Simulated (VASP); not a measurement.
**HfS2: a changed input and its effect**

System: HfS2 (3 atoms in the cell).
Method of the first run: Kohn-Sham DFT of a periodic cell, PBE with TS, VASP PAW PBE potentials, recommended, no spin polarisation (VASP 6.6.1).

The structure derives from a Materials Project entry. 

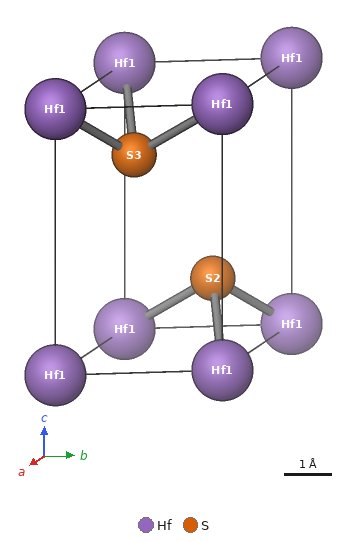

**Figure 1.** The structure as given in the input (ball-and-stick view of the cell of the calculation, seen slightly off an axis; atoms are numbered from 1 in the order of the input).

**INCAR, the first run**
```
PREC = Accurate
ENCUT = 600
EDIFF = 1E-6
ISMEAR = -1
SIGMA = 0.05
LREAL = False
LASPH = True
NELM = 80
ALGO = Fast
ISIF = 3
LWAVE = False
LCHARG = False
GGA = PE
IVDW = 2
IBRION = 2
NSW = 60
EDIFFG = -0.005
```

**KPOINTS, the first run**
```
regular mesh
0
Gamma
  8 8 5
```

**POSCAR, the first run**
```
HfS2
1.0
    3.6396641800      0.0000000000      0.0000000000
   -1.8198320900      3.1520416411      0.0000000000
    0.0000000000      0.0000000000      6.0555624700
Hf S
1 2
Direct
    0.0000000000      0.0000000000      0.0000000000
    0.3333333333      0.6666666667      0.2360479500
    0.6666666667      0.3333333333      0.7639520500
```

Command:
```bash
cat potpaw_PBE.64/Hf_pv/POTCAR potpaw_PBE.64/S/POTCAR > POTCAR
mpirun -np 1 vasp_std > vasp.out
```

Hardware: 1 thread of Intel Xeon (Granite Rapids), 128 GiB of memory available, shared host.

**OSZICAR and lines of OUTCAR (the first run)**
```
N       E                     dE             d eps       ncg     rms          rms(c)
DAV:   1     0.100461659049E+03    0.10046E+03   -0.11894E+04  1224   0.145E+03
DAV:   2    -0.183229072242E+02   -0.11878E+03   -0.11605E+03  1543   0.265E+02
DAV:   3    -0.246650508620E+02   -0.63421E+01   -0.63290E+01  1697   0.549E+01
DAV:   4    -0.247434703764E+02   -0.78420E-01   -0.78397E-01  1585   0.713E+00
DAV:   5    -0.247453422312E+02   -0.18719E-02   -0.18717E-02  1728   0.100E+00    0.493E+01
RMM:   6    -0.229526666137E+02    0.17927E+01   -0.40773E+00  1205   0.997E+00    0.341E+01
RMM:   7    -0.232176679891E+02   -0.26500E+00   -0.52238E+00  1253   0.117E+01    0.628E+00
[...]
RMM:   3    -0.228622987656E+02    0.27368E-04   -0.10391E-04  1201   0.662E-02    0.147E-02
RMM:   4    -0.228622986192E+02    0.14639E-06   -0.13977E-05  1299   0.281E-02    0.155E-02
RMM:   5    -0.228622991297E+02   -0.51048E-06   -0.14874E-06   758   0.105E-02
  17 F= -.23736906E+02 E0= -.23736904E+02  d E =-.200753E-03
       N       E                     dE             d eps       ncg     rms          rms(c)
DAV:   1    -0.228620171249E+02    0.28149E-03   -0.77708E-04  1375   0.207E-01    0.918E-02
RMM:   2    -0.228619972482E+02    0.19877E-04   -0.45130E-05  1237   0.448E-02    0.363E-02
RMM:   3    -0.228619925802E+02    0.46680E-05   -0.20008E-05  1201   0.288E-02    0.732E-03
RMM:   4    -0.228619928288E+02   -0.24864E-06   -0.25392E-06   794   0.121E-02
  18 F= -.23736896E+02 E0= -.23736894E+02  d E =-.191427E-03
[... from OUTCAR:]
  energy without entropy =      -22.86198895  energy(sigma->0) =      -22.86199089
 E-fermi :   4.1802     XC(G=0):  -9.8275     alpha+bet :-10.3896
  external pressure =        0.02 kB  Pullay stress =        0.00 kB
  free  energy   TOTEN  =       -23.7368963821 eV
  energy  without entropy=      -23.7368925074  energy(sigma->0) =      -23.73689444
```

For the second run the input was changed thus:
```diff
-EDIFF = 1E-6
+EDIFF = 1E-7
-IVDW = 2
+IVDW = 12
-EDIFFG = -0.005
+EDIFFG = -0.01
-regular mesh
+Automatic mesh
```

How does the second run compare with the first run?

The total energies belong to different models, so their difference says nothing on which is more stable or more accurate. The volume per atom goes from 21.69 to 21.57 Å³. The SCF takes 146 iterations over all geometry steps against 137.

**OSZICAR and lines of OUTCAR (the second run)**
```
N       E                     dE             d eps       ncg     rms          rms(c)
DAV:   1     0.100461659049E+03    0.10046E+03   -0.11894E+04  1224   0.145E+03
DAV:   2    -0.183229072242E+02   -0.11878E+03   -0.11605E+03  1543   0.265E+02
DAV:   3    -0.246650508620E+02   -0.63421E+01   -0.63290E+01  1697   0.549E+01
DAV:   4    -0.247434703764E+02   -0.78420E-01   -0.78397E-01  1585   0.713E+00
DAV:   5    -0.247453422312E+02   -0.18719E-02   -0.18717E-02  1728   0.100E+00    0.493E+01
RMM:   6    -0.229526666137E+02    0.17927E+01   -0.40773E+00  1205   0.997E+00    0.341E+01
RMM:   7    -0.232176679891E+02   -0.26500E+00   -0.52238E+00  1253   0.117E+01    0.628E+00
[...]
  13 F= -.23886648E+02 E0= -.23886646E+02  d E =0.955366E-04
       N       E                     dE             d eps       ncg     rms          rms(c)
DAV:   1    -0.228606061307E+02    0.14579E-02   -0.75237E-03  1389   0.636E-01    0.273E-01
RMM:   2    -0.228604681140E+02    0.13802E-03   -0.39526E-04  1209   0.151E-01    0.127E-01
RMM:   3    -0.228604228442E+02    0.45270E-04   -0.19353E-04  1200   0.938E-02    0.329E-02
RMM:   4    -0.228604250268E+02   -0.21825E-05   -0.24789E-05  1300   0.384E-02    0.193E-02
RMM:   5    -0.228604261847E+02   -0.11579E-05   -0.31842E-06  1321   0.144E-02    0.817E-03
RMM:   6    -0.228604270865E+02   -0.90183E-06   -0.88636E-07  1191   0.741E-03    0.256E-03
RMM:   7    -0.228604270527E+02    0.33848E-07   -0.25887E-07   820   0.388E-03
  14 F= -.23886751E+02 E0= -.23886749E+02  d E =-.757324E-05
[... from OUTCAR:]
  energy without entropy =      -22.86042300  energy(sigma->0) =      -22.86042502
 E-fermi :   4.1658     XC(G=0):  -9.8474     alpha+bet :-10.4494
  external pressure =       -0.03 kB  Pullay stress =        0.00 kB
  free  energy   TOTEN  =       -23.8867512220 eV
  energy  without entropy=      -23.8867471658  energy(sigma->0) =      -23.88674919
```

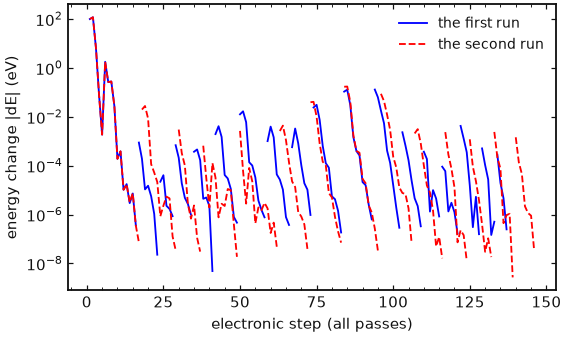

**Figure 2.** Convergence of the two runs: energy change |dE| against the electronic step. A break in a curve parts two SCF passes. The first run takes 137 steps in all, and the second run takes 146.

**The two runs side by side**

| quantity | the first run | the second run |
| --- | --- | --- |
| outcome | converged | converged |
| free energy per atom (eV) | −7.9123 | −7.9623 |
| gap on the mesh (eV) | 0.90 | 0.91 |
| pressure (GPa) | 0.00 | 0.00 |
| volume per atom (Å³) | 21.69 | 21.57 |
| largest force (eV/Å) | 0.004 | 0.002 |
| SCF iterations | 137 | 146 |
| irreducible k-points | 40 | 40 |

For both runs: Spin–orbit coupling is left out, which matters for Hf. The volume changed by more than 5 % on the plane waves of the start, so the result carries a basis error; a second relaxation from the end is advised.

Time and hardware: two timed runs behind this (inputs of 3 atoms) needed 3.7 min of wall time each, on one MPI rank of Intel Xeon 6975P-C (Granite Rapids). For example: PBE+D3(BJ) cell relaxation, 3.7 min. The machines were shared with other jobs.
